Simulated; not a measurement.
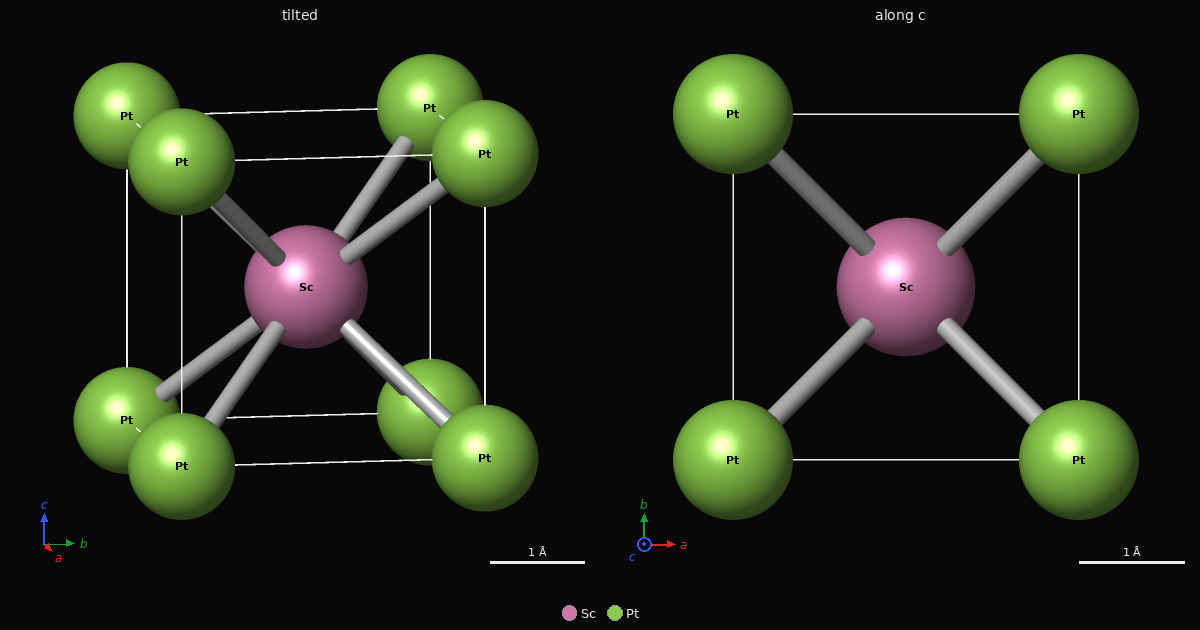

Drawn in the ball-and-stick manner and seen slightly off an axis and along the c axis. The edges of the conventional unit cell are marked. Cell: a = 3.30 Å, b = 3.30 Å, c = 3.30 Å, α = 90.00°, β = 90.00°, γ = 90.00°.

The model was built from a structure as deposited in the Crystallography Open Database. Earlier steps of the study may have refined or changed the cell and positions. The program was used for an electronic-structure calculation on it.

Explain the picture.

It has the composition ScPt. Space group: Pm-3m (No. 221). Lattice: primitive cubic. Type of structure: caesium chloride (CsCl, B2) type. One cell contains 1 Sc, 1 Pt, 2 atoms in all. Around each Sc lie eight Pt in a cubic arrangement at about 2.9 Å. Around each Pt lie eight Sc in a cubic arrangement at about 2.9 Å. The bonds build a three-dimensional framework.

Calculation details: unnamed code, DFT PBEsol, scalar-relativistic, plane waves, PAW; wavefunction cutoff 420 eV, Brillouin-zone sampling on a 14×14×14 mesh, Gaussian smearing of 0.1 eV, no spin polarisation.

Does it come out as a metal, or with a gap?

A metal: bands cross the Fermi level.

What are the atomic charges by Bader's partition?

Sc +1.58 e; Pt -1.58 e.

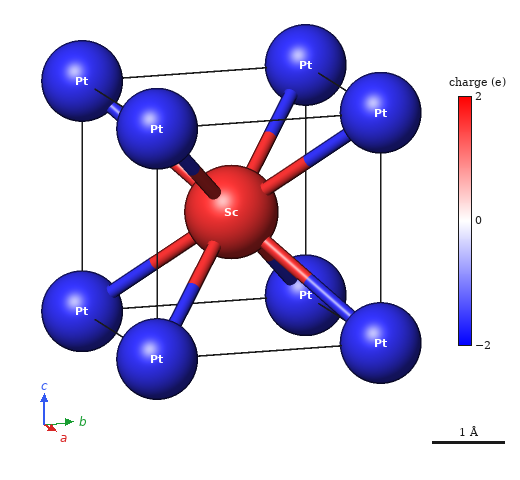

The atoms coloured by those charges. The run's cell of 2 atoms is drawn.

Is this the optimised geometry for these settings?

No. All forces vanish to within 0.01 eV/Å. The pressure is -5.5 GPa, so the cell would contract.

Run time: the PBEsol single point behind this (2 atoms in its input) took 18 s on one thread (processor not recorded). The program was a development build.
